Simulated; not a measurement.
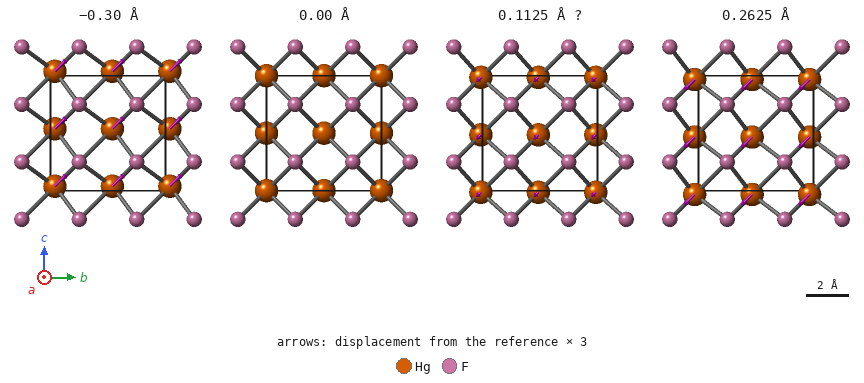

Crystalline HgF$_{2}$ (Fm-3m): the whole Hg sublattice is shifted rigidly, towards the nearest copy of atom 1 (Hg) at 3.917 Å, all else fixed. Style: ball-and-stick. Shown: the conventional cell (4 times the calculation's cell), along the a axis. Purple arrows: displacements from the reference. Lengths and directions refer to the drawn axes.

The calculation used DFT LDA, scalar-relativistic, plane waves, PAW. (plane-wave cutoff 420 eV; k-point mesh 8 × 8 × 8; occupations gaussian; smearing width 0.05 eV; no spin polarisation). Energies (free energies at the smearing named) are counted from the cell as listed in its source, which wasn't relaxed.

| displacement (Å) | ΔE (meV/cell) |
| --- | --- |
| −0.3000 | 193.8 |
| −0.1500 | 42.6 |
| 0.0000 | 0.0 |
| 0.0375 | 2.6 |
| 0.0750 | 10.3 |
| 0.1125 | ? |
| 0.1875 | 68.3 |
| 0.2250 | 101.4 |
| 0.2625 | 142.8 |

Question: Fill in the missing row.

Answer: A straight line between the two neighbours gives 29.6 meV/cell. A cubic through the four nearest rows (0.0375, 0.0750, 0.1875, 0.2250) gives, with Lagrange weights, (−0.3000)(2.6) + (1.0000)(10.3) + (0.5000)(68.3) + (−0.2000)(101.4) = 23.4 meV/cell. The calculation gives 23.5 meV/cell, so the cubic is 0.1 meV/cell too low and the straight line 6.1 meV/cell too high, as the curve bends upwards here.

The whole profile:

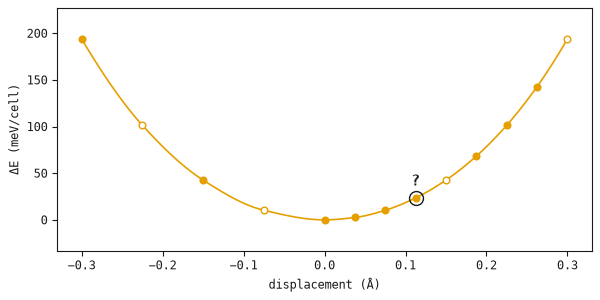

Time and hardware: 7 of the runs behind this (LDA single point; inputs of 3 atoms) needed 2 to 6.8 s of wall time each (median 6.7 s), on one thread of Arm Neoverse V1. Launch command: `dft run input.yaml --threads 1 --pin off --max-ram 2560MiB --backend cpu --events-out ev --progress --plain --runs-dir out`. The hosts were shared, so the times are rough. The program was a development build.
